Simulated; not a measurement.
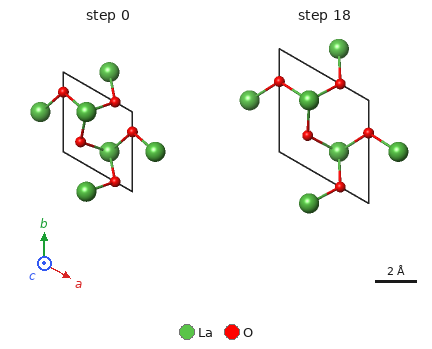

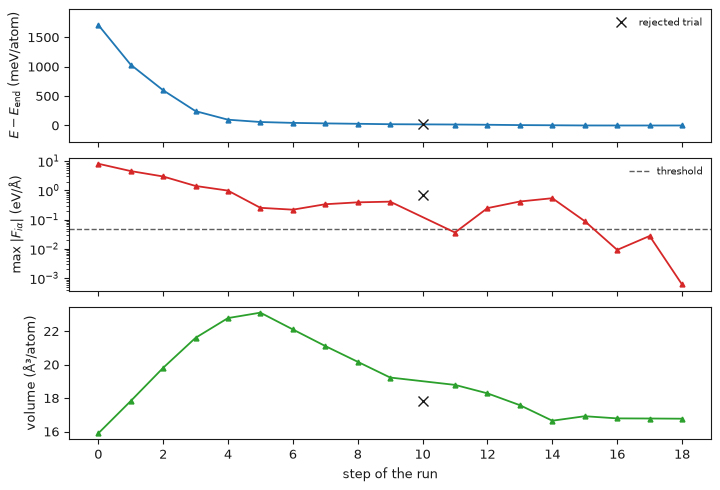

First and last geometry of a relaxation of a crystal of La$_{2}$O$_{3}$ (set up in P321), with the history of the run. Style: ball-and-stick. Shown: the cell of the calculation, along the c axis.

Theory: DFT, PAW plane waves, PBE.

The input:
```yaml
crystal:
  lattice:
    - [3.89115226, 0.0, 0.0]
    - [-1.94557613, 3.36983687, 0.0]
    - [0.0, 0.0, 6.05950428]
  atoms:
    - { symbol: La, position: [0.3333, 0.6667, 0.25] }
    - { symbol: La, position: [0.6667, 0.3333, 0.75] }
    - { symbol: O, position: [0.25, 0.25, 0.0] }
    - { symbol: O, position: [0.75, 0.0, 0.0] }
    - { symbol: O, position: [0.0, 0.75, 0.0] }
  symmetry: { tolerance: 0.0003 }
kpoints:
  mp_grid: { grid: [5, 5, 3], shift: [0, 0, 0] }
magnetization:
  spin_polarized: false
scf:
  occupations: { method: fermi_dirac }
  algorithm: direct_min
hamiltonian:
  pseudopotentials: { kind: paw }
  xc: pbe
basis:
  ecutwfc: 420
  ecutrho_ratio: 9
output:
  forces: true
  stress: true
  eigenvalues: true
relax:
  max_steps: 40
  cell: {}
  f_tol: 0.05
  max_displacement: 0.5
```

Command:
```bash
dft run input.yaml --threads 1 --pin off --max-ram 2560MiB --backend cpu --events-out ev --progress --plain --runs-dir out
```

Question: What do the curves and the structures tell?

Answer: The run was cut off at its time limit before it had confirmed the relaxation, so the last structure need not be the relaxed one. After 17 accepted moves (18 points after the start) the energy has fallen by 1712 meV per atom. The largest force component goes from 8.2 to 0.00061 eV/Å. Pressure: 47.85 GPa at the start and 0.00 GPa at the end. The line search rejected the trial step at point 10 of the run, counted from 0. The largest moves relative to the cell, 0.34 Å, are those of O3, O4 and O5. O5 goes along −b. Largest moves by element: O 0.34 Å, La 0.29 Å. The drawn cell changes as follows: a = b 3.891 → 5.031 Å (+29.3 %), c 6.060 → 3.826 Å (−36.9 %); the volume changes by +5.5 %. Among the contacts that change: O3–O4 1.685 → 2.764 Å, La1–La2 3.772 → 3.192 Å. Among the angles between lasting bonds that change: O3–La1–O4 74.7° → 88.9°, La1–O3–La2 125.4° → 128.8°. The space group stays P321 (No. 150).

```csv
step,"E − E(0), meV/atom","largest force component, eV/Å","pressure, GPa","volume, Å³/atom",note
0,0.00,8.1815,47.85,15.891,
1,-677.26,4.5951,21.06,17.823,
2,-1111.95,3.0036,10.47,19.808,
3,-1467.55,1.4238,5.84,21.602,
4,-1613.03,0.9870,5.28,22.783,
5,-1652.77,0.2550,-1.56,23.107,
6,-1667.45,0.2203,-0.15,22.105,
7,-1676.11,0.3378,0.72,21.113,
8,-1682.93,0.3921,1.07,20.172,
9,-1690.21,0.4140,1.11,19.232,
10,-1687.93,0.6940,2.00,17.817,rejected
11,-1695.25,0.0366,-0.18,18.791,
12,-1699.34,0.2488,0.66,18.286,
13,-1705.09,0.4190,1.05,17.579,
14,-1708.02,0.5430,1.66,16.651,
15,-1711.31,0.0893,-0.74,16.919,
16,-1711.79,0.0093,0.23,16.790,
17,-1711.84,0.0278,0.00,16.783,
18,-1711.89,0.0006,0.00,16.771,
```

Run time: the run behind this (5 atoms in its input) was stopped at its time limit after 2.8 min of wall time on one thread of Arm Neoverse V2. The host was shared, so the time is rough. The program was a development build.
